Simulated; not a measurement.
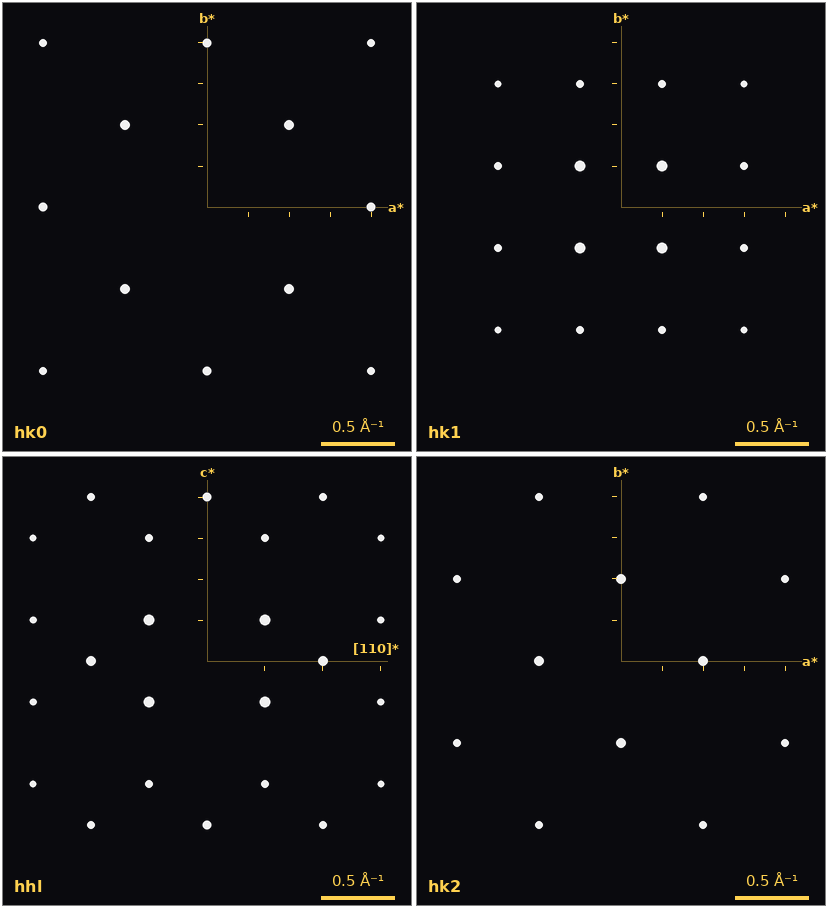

Four undistorted layers of reciprocal space, calculated for a single crystal (X-rays, kinematic |F|², B = 0.5 Å²). Tick marks count the reciprocal lattice steps of the conventional cell along each axis.

The compound is C. Structure: the end point of a relaxation with DFT PBEsol, scalar-relativistic, plane waves, PAW.

What cell do the layers give?

a* = 0.281, b* = 0.281, c* = 0.281 Å⁻¹; the cell is cubic with a = 3.55 Å.

Which reflection conditions do the layers show?

Reflections are present only under these conditions. hkl: h + k = 2n, h + l = 2n; hk0: h = 2n, h + k = 4n; hhl: h + l = 2n; h00: h = 4n. The lattice is face-centred (F). Further gaps, such as 2 2 2, 4 4 2, come from atoms on special positions, not from the group's general conditions.

Which space groups fit?

The intensities have Laue symmetry m-3m (the hk0 layer shows 4mm, hk1 shows 4mm). With these conditions only Fd-3m (No. 227) fits.

Run time: the PBEsol cell relaxation behind this (2 atoms in its input) took 3.2 s (wall time) on one thread (processor not recorded). The program was a development build.
